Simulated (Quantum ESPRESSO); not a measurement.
System: CaB₂, space group P6/mmm (No. 191).

The given structure:
```
Ca B
1.0
     3.22643    0.00000    0.00000
    -1.61322    2.79417    0.00000
     0.00000    0.00000    4.06739
Ca B
1 2
Direct
  0.00000 0.00000 0.00000
  0.66667 0.33333 0.50000
  0.33333 0.66667 0.50000
```

Computed with Quantum ESPRESSO 7.5: plane-wave DFT, no spin polarisation; energies at scaled volumes of the given cell, shape and fractions fixed, counted from the fit's minimum, third-order Birch-Murnaghan fit. Level: PBE.

k mesh 9×9×7; occupations Fermi–Dirac; smearing width 0.05 eV; potentials SSSP 1.3 efficiency PBE; wave cutoff 748.3 eV; density cutoff 5987 eV.

What does the calculation give for the energy and pressure against volume? The volume takes the values 11.49, 11.73, 11.98, 12.22, 12.47, 12.71, 12.96 Å³/atom.

A third-order Birch–Murnaghan fit gives V0 = 12.18 Å³/atom, B0 = 121 GPa and B′ = 3.7. The energy is 16.05 meV/atom at volume 11.49 Å³/atom and 17.11 meV/atom at 12.96 Å³/atom; the lowest computed point is at volume 12.22 Å³/atom (0.07 meV/atom). The pressure falls from 7.75 GPa at volume 11.49 Å³/atom to −6.76 GPa at 12.96 Å³/atom, and changes sign near 12.17 Å³/atom.

| volume (Å³/atom) | energy (meV/atom) | pressure (GPa) |
| --- | --- | --- |
| 11.49 | 16.05 | 7.75 |
| 11.73 | 6.45 | 4.73 |
| 11.98 | 1.25 | 1.98 |
| 12.22 | 0.07 | −0.52 |
| 12.47 | 2.53 | −2.80 |
| 12.71 | 8.31 | −4.88 |
| 12.96 | 17.11 | −6.76 |

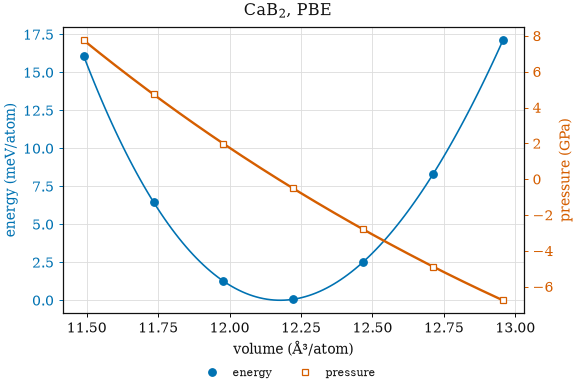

Note: the atomic fractions, and in a volume scan the shape, are frozen while scaling, which makes layered, chain and framework solids too stiff.

Run time: the PBE equation of state behind this (3 atoms in its input) took 2.2 min of wall time on one thread of Arm Neoverse V1. Launch command: `OMP_NUM_THREADS=1 pw.x -in pw.in > pw.out`. The host was shared with other jobs.
